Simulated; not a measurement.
```cif
data_structure
_symmetry_space_group_name_H-M 'P 1'
_symmetry_Int_Tables_number 1
_cell_length_a 5.5822
_cell_length_b 5.5822
_cell_length_c 6.0825
_cell_angle_alpha 90.000
_cell_angle_beta 90.000
_cell_angle_gamma 120.000
_cell_volume 164.14
loop_
_atom_site_label
_atom_site_type_symbol
_atom_site_fract_x
_atom_site_fract_y
_atom_site_fract_z
_atom_site_occupancy
Ti1 Ti 0.46694 0.00000 0.33333 1
Ti2 Ti 0.00000 0.46694 0.66667 1
Ti3 Ti 0.53306 0.53306 0.00000 1
O1 O 0.58107 0.85143 0.12066 1
O2 O 0.72963 0.14857 0.54600 1
O3 O 0.27037 0.41893 0.78733 1
O4 O 0.85143 0.58107 0.87934 1
O5 O 0.14857 0.72963 0.45400 1
O6 O 0.41893 0.27037 0.21267 1
```

Space group P3₁21; a cell that goes back to a database of computed crystals (as listed there, or changed since), not necessarily the ambient phase.

Level of theory: Kohn-Sham DFT of a periodic cell, PBE, built-in PAW.

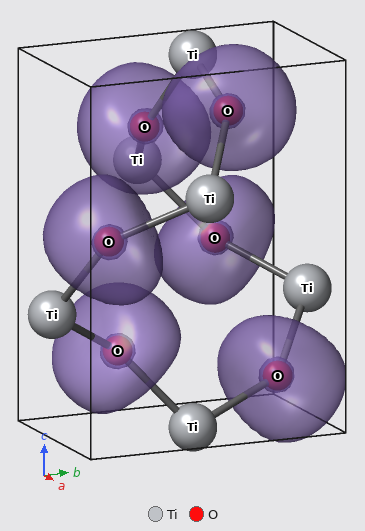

TiO2. Isosurface of the ELF at 0.6 (purple), seen slightly off an axis. Only the valence region is drawn (cores and ρ < 0.01 e/Å³ removed). Sticks mark near contacts.

> What do the ELF domains correspond to?

At this value the surface marks out six regions wrapped around O (the valence shell of each), counted in one cell of 9 atoms. Regions shared between cells count once.

Values along some short contacts:
Ti–O (1.81 Å): the ELF peaks at about 0.80 in the valence shell of O, 0.5 Å from its nucleus, and is about 0.25 at the midpoint; no localised pair shows between them.

> Does the calculation make it a metal, or give it a gap?

It is gapped, with a Kohn–Sham gap of 3.6 eV at the computed k-points, an upper bound to the gap of this method.

Timing: the PBE single point behind this (9 atoms in its input) took 1.2 s of wall time on 4 threads of Arm Neoverse V2, with a peak memory of 0.45 GiB. Launch command: `dft run input.yaml --threads 4 --pin off --max-ram 11264MiB --backend cpu --events-out ev --progress --plain --runs-dir out`. The host was shared, and the program was a development build.
